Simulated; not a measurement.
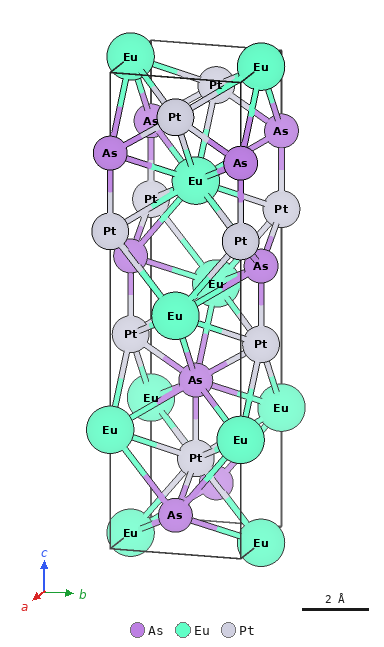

Ball-and-stick representation of a periodic structure, projected slightly off an axis. The conventional unit cell is outlined; an atom on or near a face, edge or corner is repeated at each equivalent position.

Lattice parameters: a = 4.15 Å, b = 4.15 Å, c = 14.93 Å, α = 90.00°, β = 90.00°, γ = 90.00°.

Bonding distances used: As–Eu up to 4.00 Å, As–Pt up to 3.07 Å, Eu–Pt up to 3.65 Å (cut-off distances).

Q: What is the formula unit?

A: EuAsPt. The cell holds 4 Eu, 4 As, 4 Pt, counting shared atoms by their share.

Q: To which lattice type does it belong?

A: Body-centred tetragonal.

Q: What is the Hermann-Mauguin symbol of the space group?

A: I4_1md (No. 109), with As on 4a, Eu on 4a and Pt on 4a.

Q: Give the coordination environment of Eu.

A: Six As and six Pt (about 3.2 to 3.3 Å to As, 3.2 Å to Pt).

Its origin is a structure listed in the Materials Project. Earlier steps of the study may have refined or changed the cell and positions. It was set up as input for a calculation with the program.

The PBEsol phonon run behind this lasted 6.7 min of wall time on 4 threads of Intel Xeon at 2.5 GHz (Skylake/Cascade Lake), with a peak memory of 2.6 GiB. The host was shared, so the time is rough. The program was a development build.
